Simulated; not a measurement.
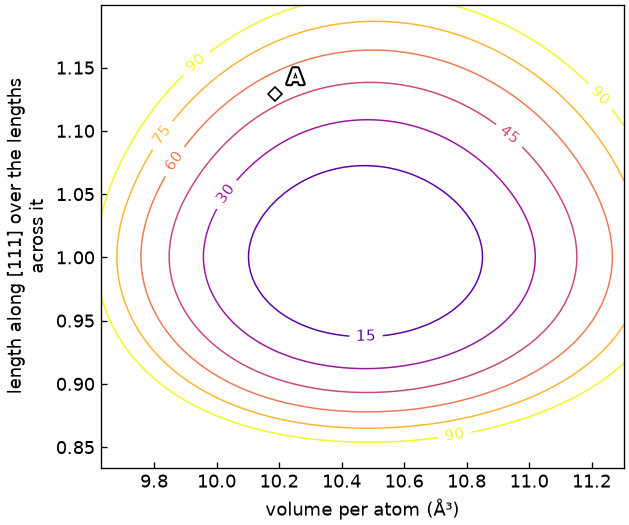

TaN (Fm-3m, No. 225; 2 atoms in the cell). The energy is mapped over volume and the cell's shape. The first coordinate is: volume per atom; the second: length along [111] over the lengths across it, relative to the cubic cell. Nothing is relaxed (symmetry fixes all fractional coordinates). The scan uses a 7 × 7 grid. Points are written as (first, second). Energies are in meV/atom, from the lowest grid point. Computed with an electronic-structure code, DFT PBEsol, scalar-relativistic, plane waves, PAW. Settings: cutoff 520 eV, k-mesh 20×20×20, gaussian smearing 0.15 eV, no spin polarisation.

In the figure: contour lines labelled in meV/atom (none above 90), the point A. Between grid points the surface is interpolated.

Is A at rest? If not, where is it pushed?

Answer. A, at (10.188 Å³, 1.129), is not a stationary point. The computed force is 68 meV/atom for each Å³ towards larger values of volume per atom and 580 meV/atom for each unit towards smaller values of the second coordinate.

PAW datasets: the set soft_1.

Run time: the run behind this (2 atoms in its input) took 4.9 min on one thread of AMD EPYC 9R45 (Zen 5). Launch command: `dft run input.yaml --threads 1 --pin off --max-ram 2048MiB --backend cpu --events-out ev --progress --plain --runs-dir out`. The host was shared with other jobs. The program was a development build.
